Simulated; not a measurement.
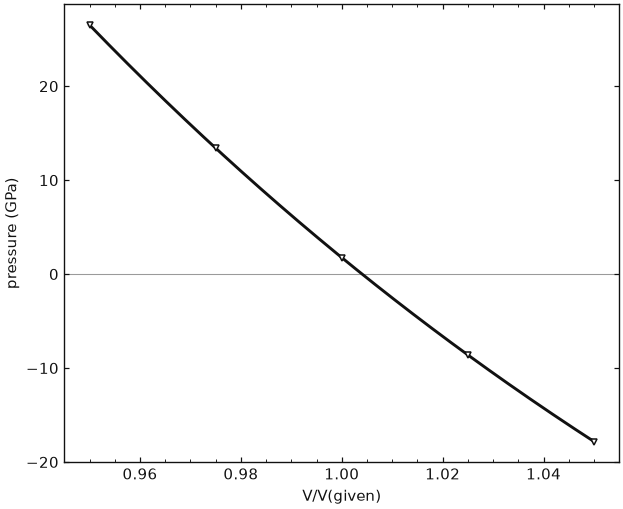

The plot gives the computed pressure against V/V(given) for C, space group Fd-3m (No. 227).

The given structure:
```
C
1.0
     0.00000    1.78340    1.78340
     1.78340    0.00000    1.78340
     1.78340    1.78340    0.00000
C
2
Direct
  0.50000 0.50000 0.50000
  0.75000 0.75000 0.75000
```

How it was computed, with an electronic-structure code: periodic Kohn-Sham DFT of a crystal at fixed atoms, scaled to the stated factor times the given cell; pressure positive in compression. Level: PBE.

```tsv
setting	value
method	frozen-core PAW
relativity	scalar
k mesh	20×20×20
occupations	Fermi–Dirac
smearing width	0.08 eV
wave cutoff	420 eV
PAW set	soft_2
```

V(given) is 5.67 Å³/atom.

Q: What does the pressure do across the range?

A: It falls from 26.5 GPa at V/V(given) 0.950 to −17.8 GPa at 1.050, and changes sign near 1.004.

Q: What does the calculation give for the volume at zero pressure from a fit of the pressures?

A: 5.69 Å³/atom.

Time and hardware: 5 timed runs behind this (inputs of 2 atoms) took 2.2 to 22 s of wall time each (median 2.8 s), on one thread of Arm Neoverse V1. The hosts were shared, so the times are rough. The program was a development build.
